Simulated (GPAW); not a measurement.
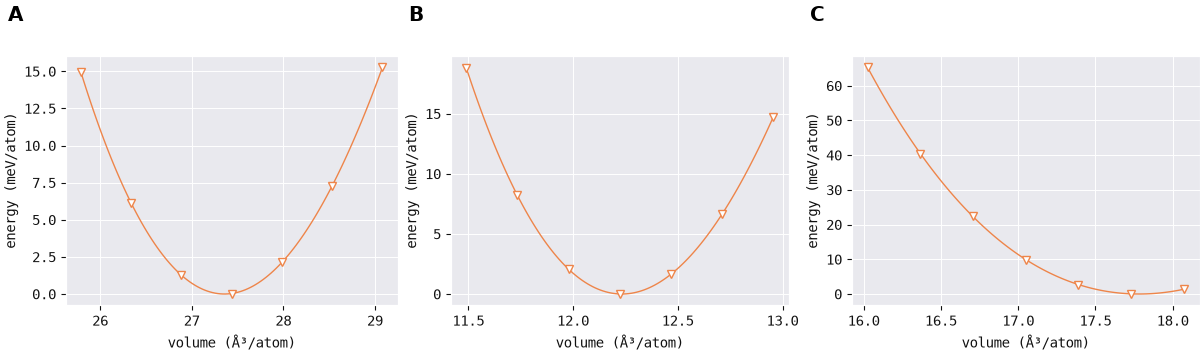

Each panel shows the energy against volume for one of these solids: Ag, Fm-3m (No. 225); CaB₂, P6/mmm (No. 191); PbS, P-6m2 (No. 187).

Computed with GPAW 26.7.0: PAW DFT in plane waves, on a grid or in atomic orbitals, no spin polarisation; energies at scaled volumes of the given cell, shape and fractions fixed, counted from the fit's minimum, third-order Birch-Murnaghan fit. Level: PBE.

> Match the panels to the solids.

A is PbS (energy from 0.03 meV/atom to 15.26 meV/atom, V0 27.36 Å³/atom, B0 49.1 GPa); B is CaB₂ (energy from 0.01 meV/atom to 18.83 meV/atom, V0 12.23 Å³/atom, B0 121 GPa); C is Ag (energy from 0.11 meV/atom to 65.27 meV/atom, V0 17.78 Å³/atom, B0 96 GPa).

For Ag, limits of the calculation: grid eggbox errors.

For CaB₂, limits of the calculation: the atomic fractions, and in a volume scan the shape, are frozen while scaling, which makes layered, chain and framework solids too stiff.

For PbS, limits of the calculation: spin-orbit coupling left out, heavy elements; the atomic fractions, and in a volume scan the shape, are frozen while scaling, which makes layered, chain and framework solids too stiff.

Timing: 3 timed runs behind this (PBE equation of state) took 2.5 to 20 min of wall time each, on one thread of Arm Neoverse V1 or Arm Neoverse V2. The hosts were shared with other jobs, which can slow a run.
